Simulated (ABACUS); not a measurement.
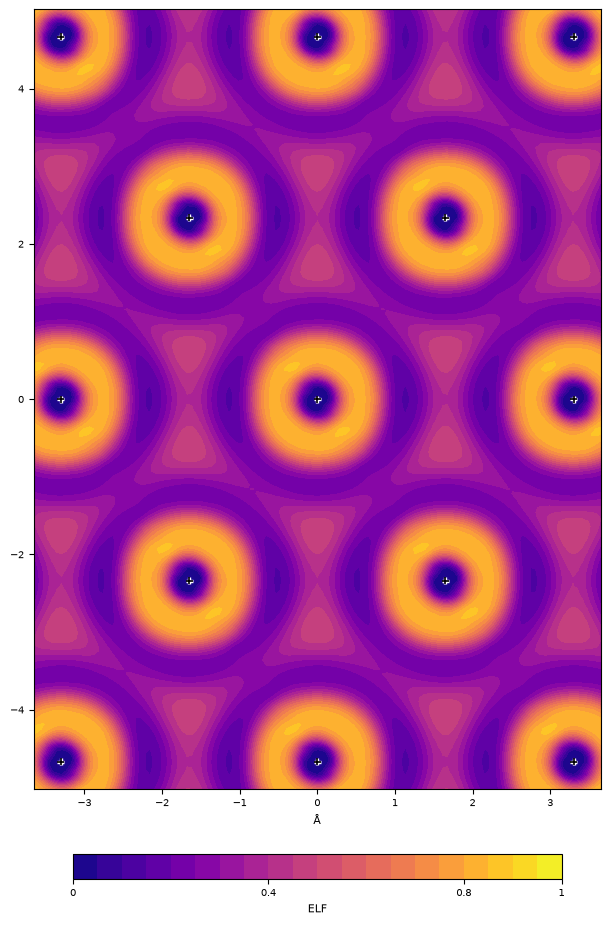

The ELF on a plane through atoms (crosses mark nuclei in the plane).

These are results of Kohn-Sham DFT of a periodic cell, PBEsol, PseudoDojo NC SR 0.4.1 PBEsol standard (ABACUS 3.10.1), not measurements.

Candidates:
A. InSe, a = 4.00 Å, b = 4.00 Å, c = 25.32 Å, α = 90.00°, β = 90.00°, γ = 120.00°. Space group R3m; not relaxed (largest force 0.3 eV/Å).
B. Ta, a = 3.30 Å, b = 3.30 Å, c = 3.30 Å, α = 90.00°, β = 90.00°, γ = 90.00°. Space group Im-3m; computed pressure about −4 GPa in this cell.
C. TaC, a = 4.45 Å, b = 4.45 Å, c = 4.45 Å, α = 90.00°, β = 90.00°, γ = 90.00°. Space group Fm-3m.

**Which candidate gave the map?**

Candidate B: Ta on the (101̄) plane of the conventional cell, which holds Ta. Ta–Ta (2.86 Å): the ELF is about 0.30 at the midpoint.

Time and hardware: 3 timed runs behind this (PBEsol single point) needed 3.7 s to 6.6 min of wall time each, on 4 MPI ranks of various AMD EPYC and Intel Xeon processors. The hosts were shared with other jobs, which can slow a run.
